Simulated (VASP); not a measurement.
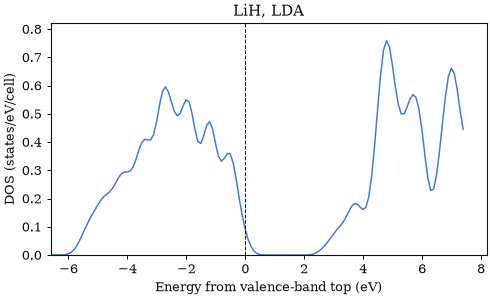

Density of states. Energies are counted from the top of the valence band. The DOS curve is built from the levels of the k mesh with Gaussians 0.55 eV wide, which also blur the band edges; ripples of that width can come from the mesh.

Calculation on rocksalt LiH, space group Fm-3m (No. 225), 2 atoms in the primitive cell; cubic a = 3.972 Å.

Computed with VASP: LDA, VASP PAW LDA potentials, release 64 (Li_sv, H), no spin polarisation, no spin-orbit coupling, 12×12×12 k mesh, 520 eV cutoff.

Question: Is there a gap at the Fermi level, and how wide?

Answer: There is a gap; over the k points computed it is 2.58 eV (direct to within 0.02 eV).

LDA, GGA and most meta-GGA functionals understate gaps. The cell was derived from a database entry in an earlier step, so it needn't be the measured one.

Time and hardware: the LDA band structure behind this (2 atoms in its input) took 8.2 s (wall time) on one MPI rank of Intel Xeon Platinum 8488C (Sapphire Rapids). The command was `mpirun -np 1 vasp_std > vasp.out`. The host was shared with other jobs, which can slow a run.
